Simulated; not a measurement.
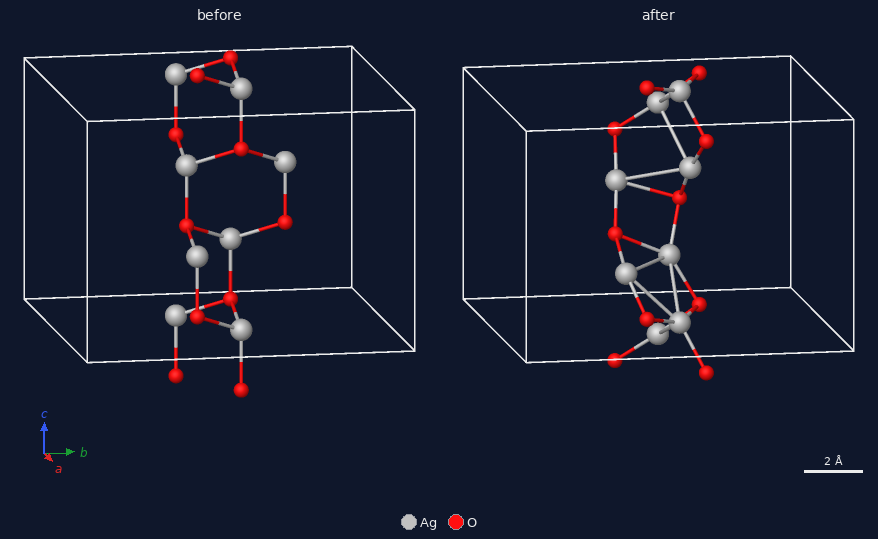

The structure of a wire of composition AgO before (left) and after (right) a relaxation, at one scale.

The picture is a ball-and-stick view of the cell of the calculation, with the vacuum cut short, seen slightly off an axis.

Case: wire along [1 1 1], 12 atoms a period.

All numbers below come from DFT PBEsol, scalar-relativistic, plane waves, PAW. Set-up: plane-wave cutoff 420 eV; k-point mesh 1 × 1 × 7; occupations gaussian; smearing width 0.05 eV; collinear spin; cell relaxed at fixed a, b, alpha, beta, gamma; force threshold 0.02 eV/Å; at most 45 steps.

Summarise the run.

Answer. The run was cut off at its time limit before it had confirmed the relaxation, so the last structure need not be the relaxed one. An O atom moves most relative to the layer's centre: 1.98 Å. By element the largest moves are O 1.98 Å, Ag 1.64 Å. Along the periodic axis the drawn cell goes c 8.573 → 8.229 Å (−4.0 %). Some distances before and after: Ag–O 2.143 → 4.429 Å, Ag–Ag 4.949 → 2.780 Å, Ag–O 4.104 → 2.325 Å, Ag–Ag 3.500 → 2.637 Å. New bonds form: Ag–Ag (3.50 → 2.64 Å), Ag–Ag (3.50 → 2.72 Å), Ag–Ag (3.50 → 2.78 Å), Ag–Ag (3.50 → 2.87 Å). Bonds break: Ag–O (2.14 → 4.43 Å). Bond angles that change, for instance: O–Ag–O 109.5° → 176.5°, O–Ag–O 109.5° → 175.3°, O–Ag–O 109.5° → 173.2°. Over 25 accepted moves (26 points after the start) the energy falls by 4.501 eV per cell of the calculation. The largest force component goes from 1.5 to 0.21 eV/Å. The line search rejected the trial step at point 9 of the run, counted from 0.

Run time: the PBEsol cell relaxation behind this (12 atoms in its input) was stopped at its time limit after 64 min of wall time on 4 threads of Arm Neoverse N1, with a peak memory of 3.2 GiB. Command: `dft run input.yaml --threads 4 --pin off --max-ram 9216MiB --backend cpu --events-out ev --progress --plain --runs-dir out`. The host was shared with other jobs. The program was a development build.
